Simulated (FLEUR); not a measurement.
**A series of single points on AlNi3**

System: AlNi3 (Fm-3m, 4 atoms in the cell).
Method: Kohn-Sham DFT of a periodic cell, LDA, all-electron, spin-polarised (FLEUR MaX-R8.1 (later development tree)).

The 5 runs differ only in the geometry, by an even scaling of the cell at fixed fractional positions. The structure derives from a Materials Project entry.

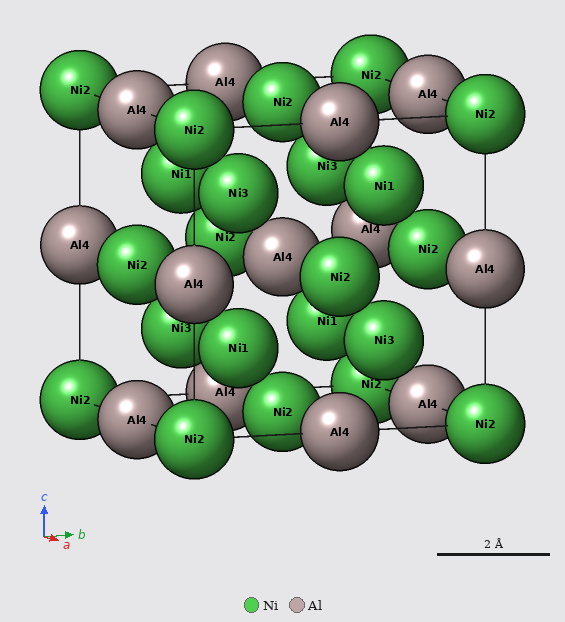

Figure 1. The structure of run 3 (spheres-only view of the cell 4 times as large as that of the calculation, set on its symmetry axes, seen slightly off an axis; atoms are numbered from 1 in the order of the input).

## Input of run 3
```
<?xml version="1.0" encoding="UTF-8" standalone="no"?>
<fleurInput fleurInputVersion="0.39">
   <comment>
      AlNi3                                                                                               
   </comment>
   <calculationSetup>
      <cutoffs Kmax="5.08" Gmax="15.7" GmaxXC="15.7" numbands="0"/>
      <scfLoop itmax="60" minDistance="0.00001" maxIterBroyd="15" imix="Anderson" alpha="0.05" precondParam="0.0" spinf="2.0" sdNocoIR="T"/>
      <coreElectrons ctail="T" frcor="F" kcrel="0" coretail_lmax="0"/>
      <xcFunctional name="vwn" relativisticCorrections="F"/>
      <magnetism jspins="2"/>
      <soc l_soc="F" theta="0.0" phi="0.0" spav="F"/>
      <expertModes spex="0" secvar="F"/>
      <geometryOptimization l_f="F" forcealpha="1.0" forcemix="BFGS" epsdisp="0.00001" epsforce="0.00001"/>
      <ldaU l_linMix="F" mixParam="0.05" spinf="1.0"/>
   </calculationSetup>
   <cell>
      <bzIntegration valenceElectrons="65.0" mode="hist" fermiSmearingEnergy="0.00183747">
         <kPointListSelection listName="default-1"/>
         <!-- k-points included here -->
         <xi:include xmlns:xi="http://www.w3.org/2001/XInclude" href="kpts.xml"> </xi:include>
      </bzIntegration>
      <!-- symmetry operations included here -->
      <xi:include xmlns:xi="http://www.w3.org/2001/XInclude" href="sym.xml"> </xi:include>
      <bulkLattice scale="1.0000000000">
         <bravaisMatrix>
            <row-1>    0.0000000000000000     5.2948023787354410     5.2948023787354410</row-1>
            <row-2>    5.2948023787354410     0.0000000000000000     5.2948023787354410</row-2>
            <row-3>    5.2948023787354410     5.2948023787354410     0.0000000000000000</row-3>
         </bravaisMatrix>
      </bulkLattice>
   </cell>
   <atomSpecies>
      <species name="Nickel (Ni1.001" element="Ni" atomicNumber="28">
         <mtSphere radius="2.06" gridPoints="701" logIncrement="0.017"/>
         <atomicCutoffs lmax="8" lnonsphr="8"/>
         <electronConfig flipSpins="F">
            <coreConfig>(1s1/2) (2s1/2) (2p1/2) (2p3/2)</coreConfig>
            <valenceConfig>(3s1/2) (3p1/2) (3p3/2) (4s1/2) (3d3/2) (3d5/2)</valenceConfig>
            <stateOccupation state="(3d3/2)" spinUp="1.6" spinDown="1.6"/>
            <stateOccupation state="(3d5/2)" spinUp="2.9005" spinDown="1.8995"/>
         </electronConfig>
         <energyParameters s="4" p="4" d="3" f="4"/>
         <lo type="SCLO" l="0" n="3" eDeriv="0"/>
         <lo type="SCLO" l="1" n="3" eDeriv="0"/>
         <lo type="SCLO" l="1" n="3" eDeriv="1"/>
         <lo type="SCLO" l="2" n="3" eDeriv="2"/>
         <lo type="SCLO" l="3" n="4" eDeriv="2"/>
      </species>
      <species name="Aluminum (Al)" element="Al" atomicNumber="13">
         <mtSphere radius="1.93" gridPoints="659" logIncrement="0.017"/>
         <atomicCutoffs lmax="8" lnonsphr="8"/>
         <electronConfig flipSpins="F">
            <coreConfig>(1s1/2)</coreConfig>
            <valenceConfig>(2s1/2) (2p1/2) (2p3/2) (3s1/2) (3p1/2) (3p3/2)</valenceConfig>
            <stateOccupation state="(3p1/2)" spinUp="0.166667" spinDown="0.166667"/>
            <stateOccupation state="(3p3/2)" spinUp="0.333333" spinDown="0.333333"/>
         </electronConfig>
         <energyParameters s="3" p="3" d="3" f="4"/>
         <lo type="SCLO" l="0" n="2" eDeriv="0"/>
         <lo type="SCLO" l="1" n="2" eDeriv="0"/>
         <lo type="SCLO" l="2" n="3" eDeriv="2"/>
         <lo type="SCLO" l="3" n="4" eDeriv="2"/>
      </species>
   </atomSpecies>
   <atomGroups>
      <atomGroup species="Nickel (Ni1.001">
         <relPos label="                   1">-1.000/4.000 -1.000/4.000 -1.000/4.000</relPos>
         <relPos label="                   3">1.000/4.000 1.000/4.000 1.000/4.000</relPos>
         <force calculate="T" relaxXYZ="TTT"/>
      </atomGroup>
      <atomGroup species="Nickel (Ni1.001">
         <relPos label="                   2">.0000000000 .0000000000 .0000000000</relPos>
         <force calculate="T" relaxXYZ="TTT"/>
      </atomGroup>
      <atomGroup species="Aluminum (Al)">
         <relPos label="                   4">1.000/2.000 1.000/2.000 1.000/2.000</relPos>
         <force calculate="T" relaxXYZ="TTT"/>
      </atomGroup>
   </atomGroups>
   <output dos="F" band="F" slice="F">
      <checks vchk="F" cdinf="F"/>
      <bandDOS minEnergy="-.5*Htr" maxEnergy="0.5*Htr" sigma="0.015" storeEVData="T"/>
      <vacuumDOS vacdos="F" integ="F" star="F" nstars="0" locx1="0.0" locy1="0.0" locx2="0.0" locy2="0.0" nstm="0" tworkf="0.0"/>
      <unfoldingBand unfoldBand="F" supercellX="1" supercellY="1" supercellZ="1"/>
      <plotting iplot="0" polar="F">
         <plot TwoD="T" vec1="  1.0  0.0  0.0" vec2="  0.0  1.0  0.0" vec3="  0.0  0.0  1.0" zero="  0.0  0.0  0.0" file="plot"/>
      </plotting>
      <chargeDensitySlicing numkpt="0" minEigenval="0.0" maxEigenval="0.0" nnne="0" pallst="F"/>
      <specialOutput eonly="F"/>
      <moessbauerParams electricFieldGradient="T" isomerShift="T" coreHyperfine="T" valenceHyperfine="T"/>
      <magneticCircularDichroism mcd="F" energyLo="-10.0" energyUp="0.0"/>
   </output>
  <!-- We include the file relax.xml here to enable relaxations (see documentation) -->
  <xi:include xmlns:xi="http://www.w3.org/2001/XInclude" href="relax.xml"> <xi:fallback/> </xi:include>
</fleurInput>
```

Command:
```bash
inpgen -f crystal.txt -profile fastHighL; fleur_MPI
```

Lattice vectors (Å) and fractional positions of run 3:
```
   0.000000    2.801889    2.801889
   2.801889    0.000000    2.801889
   2.801889    2.801889    0.000000
Ni  0.750000  0.750000  0.750000
Ni  0.000000  0.000000  0.000000
Ni  0.250000  0.250000  0.250000
Al  0.500000  0.500000  0.500000
```

Run 2 has the same physical settings and fractional positions; its lattice vectors (Å) are:
```
   0.000000    2.764021    2.764021
   2.764021    0.000000    2.764021
   2.764021    2.764021    0.000000
```

## Results, with one run withheld

| run | volume per atom (Å³) | free energy per atom, from the lowest run given (meV) |
| --- | --- | --- |
| 1 | 10.338 | 0.00 |
| 2 | 10.558 | ? |
| 3 | 10.998 | 5.62 |
| 4 | 11.438 | 35.81 |
| 5 | 11.658 | 57.12 |

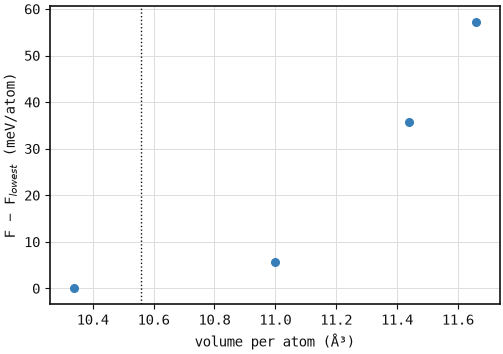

Figure 2. Free energy per atom of the runs given; the dotted line marks run 2.

What should run 2 give?

A quadratic polynomial in V^(−2/3) (the Birch–Murnaghan form), fitted to the 4 runs given, misses them by at most 0.08 meV per atom. With x = V^(−2/3) − 0.20110 Å⁻², it reads F = 10.338 − 4644.8 x + 3.71e+05 x² (meV per atom). At run 2 it gives −4.13 meV per atom, and the run itself gives −4.25. The fit has its minimum at 10.590 Å³ per atom, where V d²F/dV² gives 215 GPa: the bulk modulus at this level, since symmetry fixes the shape and the positions.

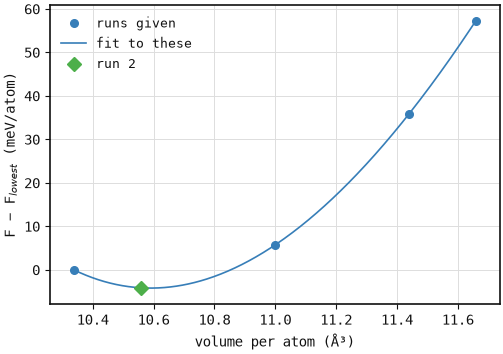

Figure 3. The fit and the withheld run.

## Output (run 2)
```
Welcome to FLEUR        (www.flapw.de)
      MaX-Release 8.1          (www.max-centre.eu)

 ========== k-point set info ==========
 Selected k-point list: default-1
 k-point list type: mesh
 8 x 8 x 8
 Number of k points: 29

 ------------Calculation Setup---------------------------
 Number of MPI-tasks      :            1
 Number of PE/node        :            1
 Number of OMP-threads    :            1
 Most efficient MPI parallelization for:
           1          29
 Additional eigenvalue parallelization possible
 Number of basis functions:          788
 Approximate size of matrices (H+S) per k-point:         0.009 GB
 --------------------------------------------------------

 Iteration:     1   Distance:      24.08053028 me/bohr^3

 Iteration:     2   Distance:      22.45955450 me/bohr^3

 Iteration:     3   Distance:      16.80859485 me/bohr^3

 Iteration:     4   Distance:       7.88786977 me/bohr^3

 Iteration:     5   Distance:       6.13603021 me/bohr^3

 Iteration:     6   Distance:       7.99082657 me/bohr^3

 Iteration:     7   Distance:       6.05299588 me/bohr^3

 Iteration:     8   Distance:       5.72290796 me/bohr^3

 Iteration:     9   Distance:       2.71366973 me/bohr^3

 Iteration:    10   Distance:       1.52434916 me/bohr^3

 Iteration:    11   Distance:       1.67780712 me/bohr^3

 Iteration:    12   Distance:       0.26735689 me/bohr^3

 Iteration:    13   Distance:       0.28022366 me/bohr^3

 Iteration:    14   Distance:       0.16608290 me/bohr^3

 Iteration:    15   Distance:       0.16841521 me/bohr^3

 Iteration:    16   Distance:       0.16420395 me/bohr^3

 Iteration:    17   Distance:       0.15826756 me/bohr^3

 Iteration:    18   Distance:       0.05045048 me/bohr^3

 Iteration:    19   Distance:       0.02560958 me/bohr^3

 Iteration:    20   Distance:       0.01129128 me/bohr^3

 Iteration:    21   Distance:       0.02287765 me/bohr^3

 Iteration:    22   Distance:       0.01181446 me/bohr^3

 Iteration:    23   Distance:       0.00381452 me/bohr^3

 Iteration:    24   Distance:       0.00448216 me/bohr^3

 Iteration:    25   Distance:       0.00040754 me/bohr^3

 Iteration:    26   Distance:       0.00037329 me/bohr^3

 Iteration:    27   Distance:       0.00004378 me/bohr^3

 Iteration:    28   Distance:       0.00002318 me/bohr^3

 Iteration:    29   Distance:       0.00001828 me/bohr^3

 Iteration:    30   Distance:       0.00000459 me/bohr^3

 ********************************************************************
 Run finished successfully
 Stop message:
   all done
 ********************************************************************
```

Timing: 5 timed runs behind this (LDA equation of state; inputs of 4 atoms) took 4.6 to 6.7 min of wall time each (median 6.2 min), on one thread of Intel Xeon Platinum 8488C (Sapphire Rapids). The hosts were shared with other jobs.
